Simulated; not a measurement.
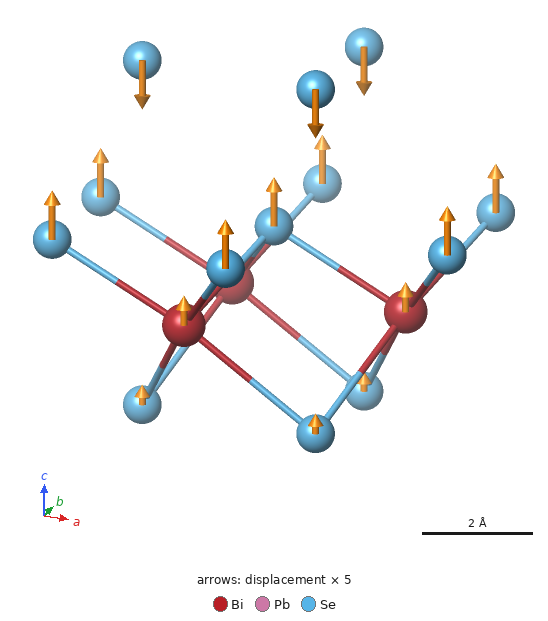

This is a relaxation of a crystal of Bi2Pb2Se5 (built on the database type). The starting structure is drawn; orange arrows show the displacements (the part carried along by the change of the cell is left out), 5 times their true length.

A ball-and-stick model of the atoms within 5.0 Å of the atom that moves most (axes of the cell of the calculation), seen slightly off an axis.

Case: structure listed in a database for this formula (P-3m1, No. 164).

Method: DFT PBEsol, scalar-relativistic, plane waves, PAW. Set-up: plane-wave cutoff 420 eV; k-point mesh 12 × 12 × 2; occupations gaussian; smearing width 0.02 eV; no spin polarisation; cell and atoms relaxed; force threshold 0.01 eV/Å; at most 80 steps.

Question: Which element moves most?

Answer: Selenium: up to 0.18 Å, against 0.11 Å for bismuth.

Question: What happened in the run?

Answer: The largest moves relative to the cell, 0.18 Å, are those of Se atoms. Largest moves by element: Se 0.18 Å, Bi 0.11 Å, Pb 0.03 Å. Cell: a = b 4.247 → 4.206 Å (−1.0 %), c 17.152 → 16.577 Å (−3.3 %). Volume −5.2 %. Near-neighbour distances that change, for instance: Bi–Se 3.111 → 3.075 Å, Bi–Se 2.870 → 2.861 Å. The space group stays P-3m1 (No. 164). Over 4 accepted moves (5 points after the start) the energy falls by 7.1 meV per atom. Largest force component: 0.091 eV/Å at the start, 0.0017 eV/Å at the end. The pressure goes from −1.58 to 0.02 GPa. The SCF was repeated once at an unchanged geometry on a basis and grid sized afresh for the cell, which shifted the energy by 0.2 meV per atom at most.

Limits of the set-up: without a dispersion correction the spacing of layers or molecules that only dispersion holds together is unreliable.

Run time: the PBEsol cell relaxation behind this (9 atoms in its input) needed 5.3 min of wall time on one thread of Arm Neoverse V2, with a peak memory of 0.91 GiB. The command was `dft run input.yaml --threads 1 --pin off --max-ram 2560MiB --backend cpu --events-out ev --progress --plain --runs-dir out`. The host was shared, so the time is rough. The program was a development build.
